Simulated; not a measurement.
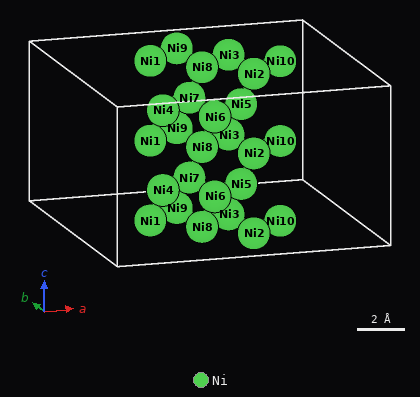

**Figure 1.** The starting structure (spheres-only view of the 2 repeat of the cell, with the vacuum cut short, seen slightly off an axis; atoms are numbered from 1 in the order of the input). An atom can appear more than once, as a periodic image.

**Geometry relaxation of Ni (part 1 of 4)**

- system: Ni (10 atoms in the cell)
- method: DFT PBE, scalar-relativistic, plane waves, PAW, spin-polarised

The structure derives from an entry of the Crystallography Open Database. It belongs to a series of runs on one base structure; here: wire along [0 0 1], 10 atoms a period. Figures and captions count atoms from 1; the log counts them from 0 in places.

**The program's output**
```
Engine: dft, x86_64-unknown-linux-gnu
Pseudopotentials: kind: paw
Pseudopotential: Ni, paw, valence charge 18, recommended cutoff 420 eV (normal), Ni.paw
Functional definition: PBE
  parameter kappa = 0.804
  parameter beta = 0.06672455060314922
  exchange = pbe_x(kappa = kappa, mu = beta*pi^2/3)
  correlation = pbe_c(beta = beta)
Crystal: 10 atoms, lattice volume = 734.587 Å³
Basis set: ecut = 420 eV, 14309 PW (Γ), exchange–correlation on 192×200×48 points (8 copies of the dense FFT grid, shifted against one another)
Bands: 113, of which v1, the nominal top of the filled ones, is band 90 counted from 1 (89 counted from 0)
Symmetry: 2 space group operations
Space group: Pm (ITA 6), of the structure as read, at distance tolerance 9.0e-5 Å
Magnetic group: BNS 6.18 (UNI 25), of the structure as read, at distance tolerance 9.0e-5 Å
k-points: 8 of 15
Non-local potential: Ni, projectors of the file, l = 0: 3, l = 1: 2, l = 2: 3, l = 3: 1
PAW form: soft (Blöchl's): semilocal exchange-correlation on the pseudo side does not see the compensation charge
PAW one-centre angular grid: Ni, 590 points (default); XC on 64 Gauss nodes
Initial density: superposition of atomic densities (neutral atoms: chi_scale 0, normalization atom)
Starting moments: Σ|m| = 7.5 μB on 10 of 10 sites
Initial wavefunctions: pseudopotential atomic-orbital guess
Functional: x = pbe(κ = 0.804, μ = 0.2195149727645171), c = pbe(β = 0.06672455060314922)
SCF iter   1: F=—  HF=-58374.500325 eV  |F-HF|=—  |Δ(HF+E_count)|=         —  Δρ=2.46e-2 (↑2.46e-2 ↓1.42e-2)  dr2=2.22e1  dr2_m=8.43e-1  M=8.227 μB ∫|m|=8.550 μB  β_m=0.30  ethr=3.10e-3  ⟨swp⟩=10.7  Hψ=9039  notcnv=0  defer=71
Mixer restart at iter 1: flushing history
preconditioner: auto → LDOS  [metal: Δε(μ)=0.008 eV  Ē_g=5.527 eV  σ=0.050 eV  W_gap=0.09  n_scr=112 (ndim 8)  ℏωp=13.7 eV  f_vac=0.723  D(μ)=40.96/eV (n_scr^D=402)]
spin=Collinear: LDOS preconditioning applied to the charge; magnetization (m = ρ↑ − ρ↓) channel mixes plain (no charge-response kernel on spin).
SCF iter   2: F=—  HF=-58376.479602 eV  |F-HF|=—  |Δ(HF+E_count)|=    1.98e0  Δρ=1.97e-2 (↑1.97e-2 ↓9.16e-3)  dr2=7.12e0  dr2_m=5.95e-1  M=8.431 μB ∫|m|=8.869 μB  β_m=0.45  ethr=3.10e-3  ⟨swp⟩=2.3  Hψ=2992  notcnv=0  defer=219
SCF iter   3: F=—  HF=-58383.261247 eV  |F-HF|=—  |Δ(HF+E_count)|=    6.78e0  Δρ=8.23e-3 (↑4.07e-3 ↓8.23e-3)  dr2=3.95e-1  dr2_m=1.72e-1  M=8.613 μB ∫|m|=9.323 μB  β_m=0.47  ethr=3.10e-3  ⟨swp⟩=2.7  Hψ=2884  notcnv=0  defer=220
SCF iter   4: F=—  HF=-58384.381626 eV  |F-HF|=—  |Δ(HF+E_count)|=    1.12e0  Δρ=5.00e-3 (↑5.00e-3 ↓3.25e-3)  dr2=3.27e-1  dr2_m=2.24e-2  M=8.402 μB ∫|m|=9.225 μB  β_m=0.59  ethr=2.19e-4  ⟨swp⟩=3.3  Hψ=3061  notcnv=0  defer=213
SCF iter   5: F=—  HF=-58385.083288 eV  |F-HF|=—  |Δ(HF+E_count)|=   7.02e-1  Δρ=1.71e-3 (↑1.45e-3 ↓1.71e-3)  dr2=4.56e-2  dr2_m=7.19e-3  M=8.216 μB ∫|m|=9.193 μB  β_m=0.60  ethr=1.82e-4  ⟨swp⟩=2.5  Hψ=2818  notcnv=0  defer=218
SCF iter   6: F=—  HF=-58385.109890 eV  |F-HF|=—  |Δ(HF+E_count)|=         —  Δρ=3.01e-3 (↑1.16e-3 ↓3.01e-3)  dr2=3.02e-2  dr2_m=2.68e-2  M=7.963 μB ∫|m|=8.967 μB  β_m=0.60  ethr=2.54e-5  ⟨swp⟩=2.2  Hψ=2867  notcnv=0  defer=223
SCF iter   7: F=—  HF=-58385.110453 eV  |F-HF|=—  |Δ(HF+E_count)|=   5.63e-4  Δρ=1.61e-3 (↑5.22e-4 ↓1.61e-3)  dr2=1.15e-2  dr2_m=5.84e-3  M=7.949 μB ∫|m|=8.951 μB  β_m=0.80  ethr=1.68e-5  ⟨swp⟩=1.2  Hψ=1816  notcnv=0  defer=223
SCF iter   8: F=—  HF=-58385.123148 eV  |F-HF|=—  |Δ(HF+E_count)|=   1.27e-2  Δρ=4.72e-4 (↑1.89e-4 ↓4.72e-4)  dr2=1.34e-3  dr2_m=4.11e-4  M=7.902 μB ∫|m|=8.915 μB  β_m=0.82  ethr=6.39e-6  ⟨swp⟩=2.0  Hψ=2751  notcnv=0  defer=223
SCF iter   9: F=—  HF=-58385.123363 eV  |F-HF|=—  |Δ(HF+E_count)|=   2.15e-4  Δρ=2.99e-4 (↑9.78e-5 ↓2.99e-4)  dr2=4.66e-4  dr2_m=1.21e-4  M=7.899 μB ∫|m|=8.911 μB  β_m=0.87  ethr=7.43e-7  ⟨swp⟩=2.1  Hψ=2938  notcnv=0  defer=223
SCF iter  10: F=—  HF=-58385.123430 eV  |F-HF|=—  |Δ(HF+E_count)|=   6.65e-5  Δρ=1.99e-4 (↑5.67e-5 ↓1.99e-4)  dr2=1.62e-4  dr2_m=5.73e-5  M=7.898 μB ∫|m|=8.907 μB  β_m=0.93  ethr=2.59e-7  ⟨swp⟩=2.1  Hψ=2671  notcnv=0  defer=223
SCF iter  11: F=—  HF=-58385.123536 eV  |F-HF|=—  |Δ(HF+E_count)|=   1.06e-4  Δρ=1.47e-4 (↑4.20e-5 ↓1.47e-4)  dr2=9.44e-5  dr2_m=3.02e-5  M=7.897 μB ∫|m|=8.905 μB  β_m=0.97  ethr=9.02e-8  ⟨swp⟩=2.1  Hψ=3010  notcnv=0  defer=223
SCF iter  12: F=—  HF=-58385.123618 eV  |F-HF|=—  |Δ(HF+E_count)|=   8.19e-5  Δρ=1.52e-4 (↑7.28e-5 ↓1.52e-4)  dr2=1.78e-4  dr2_m=2.32e-5  M=7.896 μB ∫|m|=8.903 μB  β_m=0.97  ethr=5.25e-8  ⟨swp⟩=2.1  Hψ=3279  notcnv=0  defer=223
SCF iter  13: F=—  HF=-58385.123622 eV  |F-HF|=—  |Δ(HF+E_count)|=   3.72e-6  Δρ=6.72e-5 (↑2.28e-5 ↓6.72e-5)  dr2=2.65e-5  dr2_m=5.64e-6  M=7.896 μB ∫|m|=8.903 μB  β_m=0.98  ethr=5.25e-8  ⟨swp⟩=2.0  Hψ=3230  notcnv=0  defer=223
SCF iter  14: F=—  HF=-58385.123631 eV  |F-HF|=—  |Δ(HF+E_count)|=   8.68e-6  Δρ=4.74e-5 (↑2.71e-5 ↓4.74e-5)  dr2=2.03e-5  dr2_m=1.75e-6  M=7.895 μB ∫|m|=8.902 μB  β_m=0.91  ethr=1.47e-8  ⟨swp⟩=2.1  Hψ=3278  notcnv=0  defer=223
SCF iter  15: F=—  HF=-58385.123630 eV  |F-HF|=—  |Δ(HF+E_count)|=   9.41e-7  Δρ=2.07e-5 (↑1.10e-5 ↓2.07e-5)  dr2=3.67e-6  dr2_m=5.88e-7  M=7.895 μB ∫|m|=8.902 μB  β_m=0.88  ethr=1.13e-8  ⟨swp⟩=2.0  Hψ=2835  notcnv=0  defer=223
SCF iter  16: F=—  HF=-58385.123632 eV  |F-HF|=—  |Δ(HF+E_count)|=   1.91e-6  Δρ=1.27e-5 (↑7.75e-6 ↓1.27e-5)  dr2=1.21e-6  dr2_m=2.59e-7  M=7.895 μB ∫|m|=8.902 μB  β_m=0.85  ethr=2.04e-9  ⟨swp⟩=2.0  Hψ=2624  notcnv=0  defer=223
SCF iter  17: F=—  HF=-58385.123632 eV  |F-HF|=—  |Δ(HF+E_count)|=   6.66e-7  Δρ=7.73e-6 (↑5.22e-6 ↓7.73e-6)  dr2=6.76e-7  dr2_m=3.87e-8  M=7.895 μB ∫|m|=8.902 μB  β_m=0.70  ethr=6.74e-10  ⟨swp⟩=2.3  Hψ=3421  notcnv=0  defer=223
SCF iter  18: F=—  HF=-58385.123632 eV  |F-HF|=—  |Δ(HF+E_count)|=   8.56e-8  Δρ=3.84e-6 (↑1.69e-6 ↓3.84e-6)  dr2=9.64e-8  dr2_m=1.78e-8  M=7.895 μB ∫|m|=8.902 μB  β_m=0.66  ethr=3.75e-10  ⟨swp⟩=2.0  Hψ=2740  notcnv=0  defer=223
SCF iter  19: F=-58385.123632 eV  HF=-58385.123632 eV  |F-HF|=5.75e-8  |Δ(HF+E_count)|=   1.58e-8  Δρ=3.12e-6 (↑8.72e-7 ↓3.12e-6)  dr2=7.12e-8  dr2_m=1.16e-8  M=7.895 μB ∫|m|=8.902 μB  ethr=5.35e-11  ⟨swp⟩=20.6  Hψ=15571  notcnv=0
SCF 1 converged in 19 iterations: F = -58385.123632 eV  dr2 = 7.12e-8
  greatest PAW one-centre occupation: 1.002 electrons in one spin orbital (limit 2), on the Ni atom at site 8 (counted from 0), in its partial waves of l = 1
relax step   1: F+E_penalty+E_count = -58385.12363206 eV  Δ(F+E_penalty+E_count) = +0.000e0 eV  max|allowed force component| = 1.337e0 eV/Å  Δτ_max = 0.0000 Å  P = -2.074 GPa  Ω = 734.587 Å³  fix = [a, b, alpha, beta, gamma]  reactions: a -1.740, b -1.740 GPa; gamma -0.053 GPa/rad  (19 SCF iters, dr2 threshold 1.00e-7 eV, accepted)
Crystal: 10 atoms, lattice volume = 714.691 Å³
Basis set: ecut = 420 eV, 13981 PW (Γ), exchange–correlation on 192×200×48 points (8 copies of the dense FFT grid, shifted against one another)
Initial density: handed on by an earlier stage of this run
Starting moments: Σ|m| = 7.5 μB on 10 of 10 sites; this step starts from the density that it was given
Initial wavefunctions: those handed on with the density
iter 1 solved again at ethr=1.16e-4 eV; its pass at ethr=3.10e-3 eV (dr2=2.08e-1 eV) is discarded
SCF iter   1: F=—  HF=-58385.663153 eV  |F-HF|=—  |Δ(HF+E_count)|=         —  Δρ=4.61e-3 (↑3.37e-3 ↓4.61e-3)  dr2=2.18e-1  dr2_m=4.40e-2  M=7.870 μB ∫|m|=8.816 μB  β_m=0.30  ethr=1.16e-4  ⟨swp⟩=3.6  Hψ=9405  notcnv=0
preconditioner: auto → LDOS  [metal: Δε(μ)=0.001 eV  Ē_g=5.221 eV  σ=0.050 eV  W_gap=0.02  n_scr=112 (ndim 8)  ℏωp=13.9 eV  f_vac=0.746  D(μ)=27.56/eV (n_scr^D=238)]
spin=Collinear: LDOS preconditioning applied to the charge; magnetization (m = ρ↑ − ρ↓) channel mixes plain (no charge-response kernel on spin).
SCF iter   2: F=—  HF=-58385.634635 eV  |F-HF|=—  |Δ(HF+E_count)|=   2.85e-2  Δρ=2.98e-3 (↑1.94e-3 ↓2.98e-3)  dr2=2.87e-2  dr2_m=2.13e-2  M=7.869 μB ∫|m|=8.811 μB  β_m=0.37  ethr=1.16e-4  ⟨swp⟩=3.3  Hψ=3043  notcnv=0
SCF iter   3: F=—  HF=-58385.656897 eV  |F-HF|=—  |Δ(HF+E_count)|=   2.23e-2  Δρ=1.68e-3 (↑1.00e-3 ↓1.68e-3)  dr2=8.35e-3  dr2_m=6.72e-3  M=7.871 μB ∫|m|=8.822 μB  β_m=0.41  ethr=1.59e-5  ⟨swp⟩=2.1  Hψ=3308  notcnv=0  defer=29
SCF iter   4: F=—  HF=-58385.664690 eV  |F-HF|=—  |Δ(HF+E_count)|=   7.79e-3  Δρ=7.85e-4 (↑3.52e-4 ↓7.85e-4)  dr2=1.92e-3  dr2_m=1.53e-3  M=7.869 μB ∫|m|=8.817 μB  β_m=0.66  ethr=4.64e-6  ⟨swp⟩=2.0  Hψ=3438  notcnv=0  defer=42
SCF iter   5: F=—  HF=-58385.667988 eV  |F-HF|=—  |Δ(HF+E_count)|=   3.30e-3  Δρ=3.76e-4 (↑1.09e-4 ↓3.76e-4)  dr2=5.88e-4  dr2_m=2.33e-4  M=7.868 μB ∫|m|=8.814 μB  β_m=0.82  ethr=1.07e-6  ⟨swp⟩=2.0  Hψ=3440  notcnv=0  defer=41
SCF iter   6: F=—  HF=-58385.668510 eV  |F-HF|=—  |Δ(HF+E_count)|=   5.21e-4  Δρ=2.63e-4 (↑1.12e-4 ↓2.63e-4)  dr2=3.66e-4  dr2_m=8.06e-5  M=7.868 μB ∫|m|=8.811 μB  β_m=0.87  ethr=3.26e-7  ⟨swp⟩=2.0  Hψ=3458  notcnv=0  defer=52
SCF iter   7: F=—  HF=-58385.668642 eV  |F-HF|=—  |Δ(HF+E_count)|=   1.32e-4  Δρ=2.05e-4 (↑6.01e-5 ↓2.05e-4)  dr2=2.13e-4  dr2_m=5.43e-5  M=7.868 μB ∫|m|=8.811 μB  β_m=0.88  ethr=2.03e-7  ⟨swp⟩=2.0  Hψ=3431  notcnv=0  defer=82
SCF iter   8: F=—  HF=-58385.668700 eV  |F-HF|=—  |Δ(HF+E_count)|=   5.84e-5  Δρ=1.07e-4 (↑4.97e-5 ↓1.07e-4)  dr2=6.95e-5  dr2_m=1.34e-5  M=7.868 μB ∫|m|=8.811 μB  β_m=0.90  ethr=1.19e-7  ⟨swp⟩=2.0  Hψ=3441  notcnv=0  defer=90
SCF iter   9: F=—  HF=-58385.668732 eV  |F-HF|=—  |Δ(HF+E_count)|=   3.17e-5  Δρ=6.68e-5 (↑3.56e-5 ↓6.68e-5)  dr2=4.13e-5  dr2_m=4.37e-6  M=7.868 μB ∫|m|=8.812 μB  β_m=0.84  ethr=3.86e-8  ⟨swp⟩=2.0  Hψ=3403  notcnv=0  defer=95
SCF iter  10: F=—  HF=-58385.668734 eV  |F-HF|=—  |Δ(HF+E_count)|=   2.33e-6  Δρ=3.15e-5 (↑1.14e-5 ↓3.15e-5)  dr2=6.27e-6  dr2_m=1.29e-6  M=7.868 μB ∫|m|=8.812 μB  β_m=0.92  ethr=2.29e-8  ⟨swp⟩=2.0  Hψ=2723  notcnv=0  defer=94
SCF iter  11: F=—  HF=-58385.668738 eV  |F-HF|=—  |Δ(HF+E_count)|=   3.73e-6  Δρ=3.27e-5 (↑1.95e-5 ↓3.27e-5)  dr2=9.98e-6  dr2_m=8.84e-7  M=7.868 μB ∫|m|=8.812 μB  β_m=0.74  ethr=3.48e-9  ⟨swp⟩=2.6  Hψ=3410  notcnv=0  defer=94
SCF iter  12: F=—  HF=-58385.668736 eV  |F-HF|=—  |Δ(HF+E_count)|=   1.45e-6  Δρ=1.06e-5 (↑3.97e-6 ↓1.06e-5)  dr2=7.31e-7  dr2_m=1.95e-7  M=7.868 μB ∫|m|=8.813 μB  β_m=0.81  ethr=3.48e-9  ⟨swp⟩=2.0  Hψ=2648  notcnv=0  defer=94
SCF iter  13: F=—  HF=-58385.668737 eV  |F-HF|=—  |Δ(HF+E_count)|=   2.41e-7  Δρ=7.13e-6 (↑3.97e-6 ↓7.13e-6)  dr2=3.17e-7  dr2_m=7.47e-8  M=7.868 μB ∫|m|=8.813 μB  β_m=0.87  ethr=4.06e-10  ⟨swp⟩=2.7  Hψ=3327  notcnv=0  defer=94
SCF iter  14: F=—  HF=-58385.668737 eV  |F-HF|=—  |Δ(HF+E_count)|=   1.60e-7  Δρ=1.45e-5 (↑4.06e-6 ↓1.45e-5)  dr2=1.90e-6  dr2_m=2.18e-7  M=7.868 μB ∫|m|=8.813 μB  β_m=0.81  ethr=1.76e-10  ⟨swp⟩=2.1  Hψ=3205  notcnv=0  defer=94
SCF iter  15: F=-58385.668737 eV  HF=-58385.668737 eV  |F-HF|=1.13e-7  |Δ(HF+E_count)|=   1.48e-8  Δρ=4.52e-6 (↑1.23e-6 ↓4.52e-6)  dr2=1.40e-7  dr2_m=2.73e-8  M=7.868 μB ∫|m|=8.813 μB  ethr=1.76e-10  ⟨swp⟩=12.9  Hψ=14691  notcnv=0
SCF 2 converged in 15 iterations: F = -58385.668737 eV  dr2 = 1.40e-7
[... from here on the iterations of each SCF are left out, up to the last one ...]
relax step   2: F+E_penalty+E_count = -58385.66873658 eV  Δ(F+E_penalty+E_count) = -5.451e-1 eV  max|allowed force component| = 7.053e-1 eV/Å  Δτ_max = 0.0717 Å  P = -1.117 GPa  Ω = 714.691 Å³  energy of the carried Pulay correction = +1.221e-3 eV  fix = [a, b, alpha, beta, gamma]  reactions: a -0.805, b -0.805 GPa; gamma -0.060 GPa/rad  (15 SCF iters, dr2 threshold 1.00e-6 eV, accepted)
[... from here on the SCF iterations and repeated set-up lines of each step are left out, up to the last step ...]
SCF 3 converged in 14 iterations: F = -58385.961318 eV  dr2 = 2.71e-7
relax step   3: F+E_penalty+E_count = -58385.96131839 eV  Δ(F+E_penalty+E_count) = -2.926e-1 eV  max|allowed force component| = 1.839e-1 eV/Å  Δτ_max = 0.0863 Å  P = -0.447 GPa  Ω = 677.961 Å³  energy of the carried Pulay correction = +3.565e-3 eV  fix = [a, b, alpha, beta, gamma]  reactions: a -0.149, b -0.148 GPa; gamma +0.174 GPa/rad  (14 SCF iters, dr2 threshold 1.00e-6 eV, accepted)
SCF 4 converged in 11 iterations: F = -58386.150927 eV  dr2 = 5.13e-7
relax step   4: F+E_penalty+E_count = -58386.15092730 eV  Δ(F+E_penalty+E_count) = -1.896e-1 eV  max|allowed force component| = 3.352e-1 eV/Å  Δτ_max = 0.0629 Å  P = +0.198 GPa  Ω = 642.130 Å³  energy of the carried Pulay correction = +5.973e-3 eV  fix = [a, b, alpha, beta, gamma]  reactions: a +0.520, b +0.521 GPa; gamma -0.008 GPa/rad  (11 SCF iters, dr2 threshold 1.00e-6 eV, accepted)
SCF 5 converged in 12 iterations: F = -58386.516254 eV  dr2 = 9.74e-7
relax step   5: F+E_penalty+E_count = -58386.51625397 eV  Δ(F+E_penalty+E_count) = -3.653e-1 eV  max|allowed force component| = 3.457e-1 eV/Å  Δτ_max = 0.1080 Å  P = +0.202 GPa  Ω = 605.986 Å³  energy of the carried Pulay correction = +8.534e-3 eV  fix = [a, b, alpha, beta, gamma]  reactions: a +0.787, b +0.788 GPa; gamma -0.057 GPa/rad  (12 SCF iters, dr2 threshold 1.00e-6 eV, accepted)
SCF 6 converged in 12 iterations: F = -58387.031184 eV  dr2 = 7.34e-7
relax step   6: F+E_penalty+E_count = -58387.03118443 eV  Δ(F+E_penalty+E_count) = -5.149e-1 eV  max|allowed force component| = 3.972e-1 eV/Å  Δτ_max = 0.1272 Å  P = +0.120 GPa  Ω = 569.372 Å³  energy of the carried Pulay correction = +1.127e-2 eV  fix = [a, b, alpha, beta, gamma]  reactions: a +0.922, b +0.923 GPa; gamma -0.083 GPa/rad  (12 SCF iters, dr2 threshold 1.00e-6 eV, accepted)
SCF 7 converged in 14 iterations: F = -58387.589009 eV  dr2 = 8.93e-8
relax step   7: F+E_penalty+E_count = -58387.58900928 eV  Δ(F+E_penalty+E_count) = -5.578e-1 eV  max|allowed force component| = 4.520e-1 eV/Å  Δτ_max = 0.1278 Å  P = +0.328 GPa  Ω = 532.751 Å³  energy of the carried Pulay correction = +1.417e-2 eV  fix = [a, b, alpha, beta, gamma]  reactions: a +1.000, b +1.001 GPa; gamma -0.083 GPa/rad  (14 SCF iters, dr2 threshold 1.00e-6 eV, accepted)
SCF 8 converged in 13 iterations: F = -58387.791917 eV  dr2 = 7.98e-7
relax step   8: F+E_penalty+E_count = -58387.79191672 eV  Δ(F+E_penalty+E_count) = -2.029e-1 eV  max|allowed force component| = 3.104e-1 eV/Å  Δτ_max = 0.1883 Å  P = +0.658 GPa  Ω = 497.001 Å³  energy of the carried Pulay correction = +1.717e-2 eV  fix = [a, b, alpha, beta, gamma]  reactions: a +0.254, b +0.255 GPa; gamma -0.109 GPa/rad  (13 SCF iters, dr2 threshold 1.00e-6 eV, accepted)
SCF 9 converged in 13 iterations: F = -58387.892046 eV  dr2 = 3.65e-7
relax step   9: F+E_penalty+E_count = -58387.89204594 eV  Δ(F+E_penalty+E_count) = -1.001e-1 eV  max|allowed force component| = 2.176e-1 eV/Å  Δτ_max = 0.2000 Å  P = -0.220 GPa  Ω = 512.361 Å³  energy of the carried Pulay correction = +1.586e-2 eV  fix = [a, b, alpha, beta, gamma]  reactions: a -0.013, b -0.013 GPa; gamma -0.231 GPa/rad  (13 SCF iters, dr2 threshold 1.00e-6 eV, accepted)
SCF 10 converged in 14 iterations: F = -58388.014538 eV  dr2 = 3.19e-7
relax step  10: F+E_penalty+E_count = -58388.01453823 eV  Δ(F+E_penalty+E_count) = -1.225e-1 eV  max|allowed force component| = 2.742e-1 eV/Å  Δτ_max = 0.2000 Å  P = +0.064 GPa  Ω = 508.307 Å³  energy of the carried Pulay correction = +1.620e-2 eV  fix = [a, b, alpha, beta, gamma]  reactions: a +0.201, b +0.202 GPa; gamma -0.278 GPa/rad  (14 SCF iters, dr2 threshold 1.00e-6 eV, accepted)
SCF 11 converged in 14 iterations: F = -58388.145206 eV  dr2 = 5.53e-7
relax step  11: F+E_penalty+E_count = -58388.14520573 eV  Δ(F+E_penalty+E_count) = -1.307e-1 eV  max|allowed force component| = 2.832e-1 eV/Å  Δτ_max = 0.1928 Å  P = +0.256 GPa  Ω = 502.354 Å³  energy of the carried Pulay correction = +1.671e-2 eV  fix = [a, b, alpha, beta, gamma]  reactions: a +0.258, b +0.257 GPa; gamma +0.003 GPa/rad  (14 SCF iters, dr2 threshold 1.00e-6 eV, accepted)
SCF 12 converged in 12 iterations: F = -58388.061969 eV  dr2 = 5.26e-7
relax step  12: F+E_penalty+E_count = -58388.06196941 eV  Δ(F+E_penalty+E_count) = +8.324e-2 eV  max|allowed force component| = 4.861e-1 eV/Å  Δτ_max = 0.2000 Å  P = -0.809 GPa  Ω = 506.252 Å³  energy of the carried Pulay correction = +1.637e-2 eV  fix = [a, b, alpha, beta, gamma]  (12 SCF iters, dr2 threshold 1.00e-6 eV, rejected (line search))
SCF 13 converged in 20 iterations: F = -58388.191665 eV  dr2 = 1.47e-11
relax step  13: F+E_penalty+E_count = -58388.19166543 eV  Δ(F+E_penalty+E_count) = -4.646e-2 eV  max|allowed force component| = 4.946e-2 eV/Å  Δτ_max = 0.0837 Å  P = -0.009 GPa  Ω = 502.826 Å³  energy of the carried Pulay correction = +1.667e-2 eV  fix = [a, b, alpha, beta, gamma]  reactions: a -0.009, b -0.007 GPa; gamma +0.071 GPa/rad  (20 SCF iters, accepted)
SCF 14 converged in 11 iterations: F = -58388.191535 eV  dr2 = 8.83e-8
relax step  14: F+E_penalty+E_count = -58388.19153469 eV  Δ(F+E_penalty+E_count) = +1.307e-4 eV  max|allowed force component| = 6.115e-2 eV/Å  Δτ_max = 0.0347 Å  P = +0.001 GPa  Ω = 503.646 Å³  energy of the carried Pulay correction = +1.660e-2 eV  fix = [a, b, alpha, beta, gamma]  (11 SCF iters, dr2 threshold 1.53e-7 eV, rejected (line search))
SCF 15 converged in 19 iterations: F = -58388.193165 eV  dr2 = 1.01e-11
relax step  15: F+E_penalty+E_count = -58388.19316542 eV  Δ(F+E_penalty+E_count) = -1.500e-3 eV  max|allowed force component| = 7.663e-3 eV/Å  Δτ_max = 0.0173 Å  P = -0.006 GPa  Ω = 503.013 Å³  energy of the carried Pulay correction = +1.665e-2 eV  fix = [a, b, alpha, beta, gamma]  reactions: a -0.008, b -0.007 GPa; gamma +0.004 GPa/rad  (19 SCF iters, accepted)
Basis set: ecut = 420 eV, 9687 PW (Γ), exchange–correlation on 192×200×36 points (8 copies of the dense FFT grid, shifted against one another)
Initial wavefunctions: pseudopotential atomic-orbital guess (no wavefunctions were taken with the density)
iter 1 solved again at ethr=7.15e-6 eV; its pass at ethr=3.10e-3 eV (dr2=1.29e-2 eV) is discarded
```

Run time: a run of the PBE cell relaxation behind this (10 atoms in its input) needed 21 min of wall time on 4 threads of Arm Neoverse V2, with a peak memory of 2.3 GiB. The command was `dft run input.yaml --threads 4 --pin off --max-ram 11264MiB --backend cpu --events-out ev --progress --plain --runs-dir out`. The host was shared, so the time is rough. The program was a development build.
